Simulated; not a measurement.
**Single-point calculation, with input and output: C$_{10}$N (part 3 of 3)**

Continued. System: C$_{10}$N (slab, 11 atoms in the cell). Method: DFT, PBEsol, plane waves, PAW, spin-polarised; cutoff 420 eV, 12×12×1 k-mesh, Gaussian smearing of 0.05 eV, collinear spins. The structure derives from an entry of the Crystallography Open Database.

Geometry of the input (Å; fractional positions):
```
2.4988  0.0000  0.0000
-1.2494  2.1640  0.0000
0.0000  0.0000  27.8443
C  0.3333  0.6667  0.3053
C  0.6667  0.3333  0.3240
C  0.6667  0.3333  0.3800
C  0.3333  0.6667  0.3988
C  0.3333  0.6667  0.4547
C  0.6667  0.3333  0.4687
C  0.6667  0.3333  0.5877
C  0.3333  0.6667  0.5880
C  0.3333  0.6667  0.7012
C  0.6667  0.3333  0.7120
N  0.6667  0.3333  0.7636
```

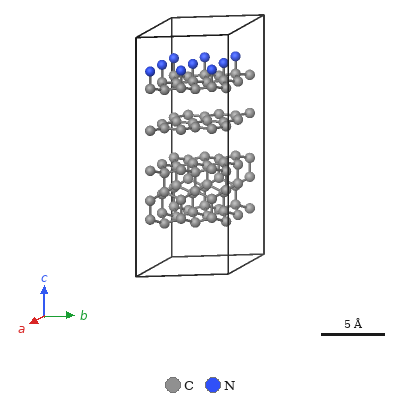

Figure 1. The input geometry (ball-and-stick view of the 3 × 3 repeat of the cell, with the vacuum cut short, seen slightly off an axis). An atom can appear more than once, as a periodic image.

### Output, continued
```
SCF iter  38: F=—  HF=-2836.269617 eV  |F-HF|=—  |Δ(HF+E_count)|=   1.95e-5  Δρ=1.16e-4 (↑4.50e-5 ↓1.16e-4)  dr2=7.83e-5  dr2_m=5.83e-6  M=0.057 μB ∫|m|=1.824 μB  ethr=1.51e-6  p=-0.049 e·Å  D=-5.83e-2 V/Å  ΔV_dip=1.62 eV  dr2_dipole=1.44e-5  V_vac-E_F(+/−)=6.93/5.31 eV  ⟨swp⟩=7.1  Hψ=7480  notcnv=0
SCF iter  39: F=—  HF=-2836.269625 eV  |F-HF|=—  |Δ(HF+E_count)|=   8.68e-6  Δρ=1.68e-5 (↑1.45e-5 ↓1.68e-5)  dr2=1.49e-6  dr2_m=2.00e-7  M=0.053 μB ∫|m|=1.815 μB  ethr=1.74e-7  p=-0.049 e·Å  D=-5.84e-2 V/Å  ΔV_dip=1.62 eV  dr2_dipole=4.14e-8  V_vac-E_F(+/−)=6.93/5.31 eV  ⟨swp⟩=4.8  Hψ=6675  notcnv=0
SCF iter  40: F=—  HF=-2836.269626 eV  |F-HF|=—  |Δ(HF+E_count)|=   3.53e-7  Δρ=3.27e-6 (↑3.27e-6 ↓3.27e-6)  dr2=7.04e-8  dr2_m=9.28e-9  M=0.052 μB ∫|m|=1.813 μB  ethr=2.22e-10  p=-0.049 e·Å  D=-5.83e-2 V/Å  ΔV_dip=1.62 eV  dr2_dipole=4.10e-9  V_vac-E_F(+/−)=6.93/5.31 eV  ⟨swp⟩=5.4  Hψ=6777  notcnv=0
SCF iter  41: F=-2836.269626 eV  HF=-2836.269626 eV  |F-HF|=2.35e-9  |Δ(HF+E_count)|=   1.45e-8  Δρ=7.12e-7 (↑6.86e-7 ↓7.12e-7)  dr2=2.64e-9  dr2_m=4.40e-10  M=0.052 μB ∫|m|=1.813 μB  ethr=1.56e-10  p=-0.049 e·Å  D=-5.83e-2 V/Å  ΔV_dip=1.62 eV  dr2_dipole=2.61e-10  V_vac-E_F(+/−)=6.93/5.31 eV  ⟨swp⟩=3.5  Hψ=5215  notcnv=0
SCF iter  42: F=-2836.269626 eV  HF=-2836.269626 eV  |F-HF|=2.33e-9  |Δ(HF+E_count)|=  3.18e-12  Δρ=7.11e-7 (↑6.82e-7 ↓7.11e-7)  dr2=2.63e-9  dr2_m=4.37e-10  M=0.052 μB ∫|m|=1.813 μB  ethr=5.86e-12  p=-0.049 e·Å  D=-5.83e-2 V/Å  ΔV_dip=1.62 eV  dr2_dipole=2.61e-10  V_vac-E_F(+/−)=6.93/5.31 eV  ⟨swp⟩=1.8  Hψ=4754  notcnv=0
SCF 1 converged in 42 iterations: F = -2836.269626 eV  dr2 = 2.63e-9
  greatest PAW one-centre occupation: 0.857 electrons in one spin orbital (limit 2), on the N atom at site 10 (counted from 0), in its partial waves of l = 0
at 1 of the mixer's solves, the last at iteration 6, it left a direction of its history that read negative out of its fit and stepped the other way along it
SCF converged after 42 iterations
Magnetization: 0.0522 μB (22.5261 up, 22.4739 down)
Absolute magnetization: 1.8128 μB (∫|ρ↑−ρ↓|, with the PAW one-centre terms)
Spin contamination: 0.8045 ħ² per cell (⟨S²⟩ above its minimum at these occupations)
Per-site moments (μB) at R_I (Å): [(-0.3378296031052275, 0.632953654324897), (0.009807906508067774, 0.632953654324897), (-0.046090047913710123, 0.6329536547160922), (0.0596176507911343, 0.6329536547160922), (-0.018913390441430634, 0.6165924491801422), (0.3164359694693788, 0.6165924491801422), (-0.0014446779570977167, 0.5951168323381744), (0.007639579057623519, 0.5951168323381744), (0.001524541157073162, 0.6077544140413862), (-0.00038494630839492624, 0.5929919822380061), (0.035526262600747774, 0.5929919822380061)]
Free energy (F): -2836.269626 eV
Harris-Foulkes:  -2836.269626 eV  (|F-HF|=2.33e-9)
Internal energy: -2836.267679 eV  (E = F + TS)
E sigma→0 (E₀):  -2836.268652 eV
Entropy (-TS):   -0.001947 eV (-0.177 meV/atom)
Fermi energy:    2.236111 eV
Dipole field:    D = -0.058292 V/Å  (p = -0.048505 e·Å, saw-weighted, corrected)
Work function:   Φ+ = 6.9319 eV   Φ− = 5.3088 eV
Levels:          The Fermi level and band energies are counted from a zero that moves with the ramp; work functions are not
--- Per-component energies (eV) ---
  E_band       = -313.245705
  E_kinetic    = 1029.803492
  E_local      = -34327.390182  (includes V_loc(G=0)·N_el)
  E_nonlocal   = 317.903715
  E_hartree    = 16709.522734
  E_xc         = -535.006394
  E_vxc        = -667.130503  (∫ρ·V_xc dr)
  E_paw        = -1073.783628  (= ΣΔE_a)
  E_vpaw       = -84.581585  (= ΣTr[D̂ρ^β])
  E_aug_tail   = 0.000155  (compensation charges beyond the density's cutoff)
  E_efield     = 0.001414  (sawtooth field / dipole correction)
  E_vefield    = -0.889730  (∫n·V_field dr)
  E_ewald      = 15042.441912
  E_core_change = 0.239104  (= ΣΔE_core)
  E_smearing   = -0.001947  (= −TS)
  E_closure    = 0.000000  (closes the sum)
  Σ components = -2836.269626   (vs F -2836.269626, Δ=0.00e0)
--- Forces (eV/Å), atoms counted from 1 ---
  atom   1  C      0.00000000    -0.00000000     3.39988221
  atom   2  C     -0.00000000     0.00000000    -4.21463551
  atom   3  C      0.00000000     0.00000000     1.04829824
  atom   4  C     -0.00000000    -0.00000000    -2.25292977
  atom   5  C      0.00000000    -0.00000000     2.03117453
  atom   6  C      0.00000000     0.00000000    -0.01142624
  atom   7  C      0.00000000     0.00000000    -0.00103653
  atom   8  C      0.00000000    -0.00000000     0.00043271
  atom   9  C      0.00000000    -0.00000000    -0.00475500
  atom  10  C      0.00000000     0.00000000    -0.00876941
  atom  11  N     -0.00000000    -0.00000000     0.01378405
  max |Σ_I F_I| component: 1.93e-5 eV/Å
--- Band table (eV; the first three rows and the last of 38) ---
  k-point 0 ↑: bands = ["-19.7890", "-19.7764", "-17.6885", "-17.0796", "-15.1191", "-13.2497", "-9.6184", "-5.7599", "-5.0973", "-4.6906", "-1.8337", "-1.8337", "-1.2491", "-1.2491", "-0.9260", "-0.9260", "0.1509", "0.1509", "0.7165", "1.5841", "1.6376", "1.6376", "3.2574", "3.7119", "3.7119", "7.5057", "7.5993", "7.5993", "8.3085", "8.7250", "9.0428", "9.3266", "9.3266", "9.3633", "9.6447"]
  k-point 1 ↑: bands = ["-19.6182", "-19.6164", "-17.5197", "-16.9193", "-14.9585", "-13.1224", "-9.4628", "-5.5857", "-4.9645", "-4.5458", "-2.6080", "-2.1532", "-2.1031", "-1.5996", "-1.5684", "-1.2536", "-0.6516", "-0.1825", "0.6876", "1.0492", "1.3107", "1.6561", "3.2687", "3.4307", "3.6546", "7.5491", "7.7521", "8.1089", "8.5040", "8.9436", "9.2391", "9.3811", "9.6273", "9.7651", "9.8993"]
  k-point 2 ↑: bands = ["-19.1484", "-19.1009", "-17.0153", "-16.4402", "-14.4783", "-12.7575", "-9.0109", "-5.0826", "-4.6269", "-4.4145", "-4.1300", "-3.9941", "-3.1798", "-2.9024", "-2.5012", "-2.4059", "-2.0216", "-0.9558", "-0.9150", "0.5515", "1.1522", "1.3760", "2.9461", "3.1148", "3.4654", "7.3510", "8.3590", "8.7775", "9.2038", "9.3007", "9.4435", "9.6575", "9.8807", "10.1119", "10.4287"]
  k-point 18 ↓: bands = ["-14.7821", "-12.6981", "-12.4695", "-11.5145", "-10.5467", "-10.5044", "-10.3242", "-10.3125", "-9.1813", "-9.1528", "-8.5399", "-8.5276", "-8.3531", "-8.2189", "-7.4733", "-5.8415", "-3.8684", "-3.7877", "-1.6055", "-1.6051", "-0.5304", "1.0000", "1.9242", "1.9374", "3.1236", "3.1756", "6.8517", "10.7094", "10.9034", "11.1643", "11.2516", "11.3314", "13.3591", "14.4035", "14.4205"]
```

### Key numbers

- outcome: converged
- electrons treated: 45
- free energy: −2836.2696 eV
- Fermi energy: 2.236 eV
- gap on the k-point mesh: none (metallic)
- net moment of the cell: 0.05 μB
- integrated absolute moment: 1.81 μB
- largest force (length of the vector): 4.215 eV/Å
- hardware: 2 threads of Arm Neoverse V2, 24 GiB of memory available, shared host
- wall time: 68 s (CPU time 2.2 min)
- peak memory: 0.66 GiB

### Notes

Settings noted for this run: scf.mixing.preconditioner set to kerker. The program warns: no lower state was ruled out.
